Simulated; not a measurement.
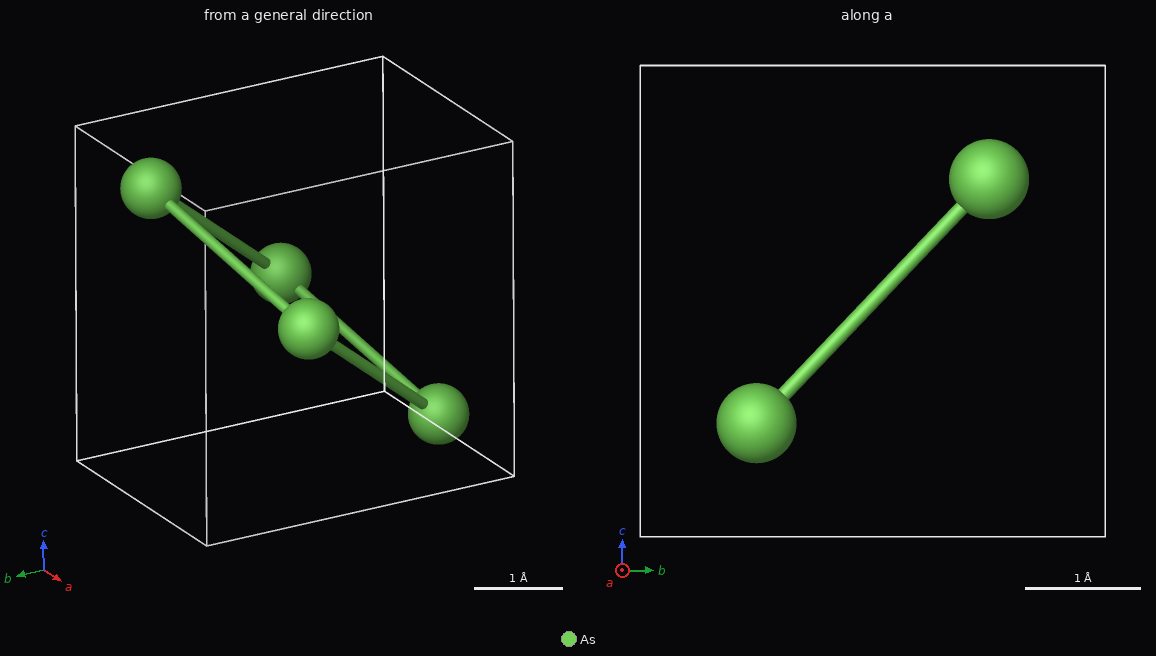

View from a general direction and along the a axis, drawn as a ball-and-stick model. The outline marks the conventional unit cell.

Cell parameters: a = 2.920 Å, b = 4.066 Å, c = 4.121 Å, α = 90.00°, β = 90.51°, γ = 90.00°.

How many atoms count towards one cell?

Answer. 2 (arsenic), counting shared atoms by their share.

Name the space group.

Answer. P2_1/m (No. 11), with As on 2e.

How do the bonded atoms link up through the crystal?

Answer. The bonds build a three-dimensional framework.

The cell started as a structure listed in the Materials Project, with elements exchanged, so it need not be a known form of the compound. The cell was then strained or its atoms displaced on purpose. A calculation with the program used it as input.

At this level of theory the cell isn't at rest (stretched, at -10 GPa), so its distances can differ from those at equilibrium, the more so the softer the solid.

Cost: the PBE single point behind this (2 atoms in its input) needed 23 s of wall time on one thread (processor not recorded). The command was `dft run input.yaml --threads 1 --pin off --max-ram 1331MiB --backend cpu --events-out ev --progress --plain --runs-dir out`. The program was a development build.
